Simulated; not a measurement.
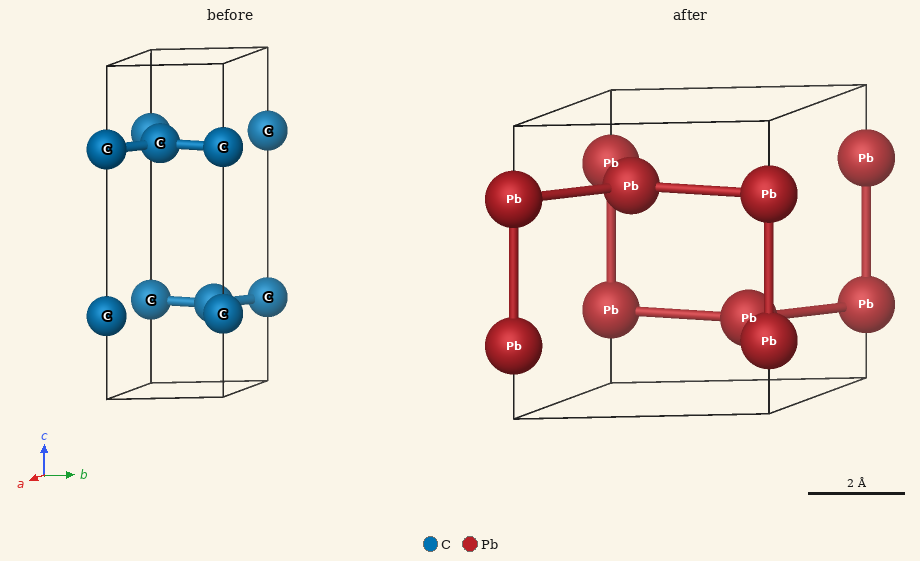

Left: solid C (set up in P6_3/mmc). Right: the same structure after one change, at the same scale. A ball-and-stick model of the cell of the calculation, seen slightly off an axis.

The calculation used an electronic-structure code, DFT r2SCAN, scalar-relativistic, plane waves, PAW. Set-up: plane-wave cutoff 500 eV; occupations gaussian; smearing width 0.1 eV; no spin polarisation. The k-mesh is chosen for each cell (18×18×6, 12×12×8).

What distinguishes the right structure from the left one?

Answer. Every carbon atom is replaced by lead, which gives Pb. Cell and atoms are relaxed again (to zero pressure within 0.1 GPa, forces under 0.01 eV/Å).

And its effect?

Answer. The volume per atom goes from 9.19 to 38.71 Å³. The drawn cell changes as follows: a = b 2.456 → 5.377 Å (+119.0 %), c 7.036 → 6.184 Å (−12.1 %); the volume changes by +321.3 %. The space group stays P6_3/mmc (No. 194). It is metallic before and after.

Limits of the set-up: without a dispersion correction the spacing of layers or molecules that only dispersion holds together is unreliable.

Run times: of two of the runs behind this (r2SCAN cell relaxation; inputs of 4 atoms), the shorter took 18 s of wall time and the longer 8.6 min, on one thread of Arm Neoverse N1 or Arm Neoverse V1. The hosts were shared, and the program was a development build.
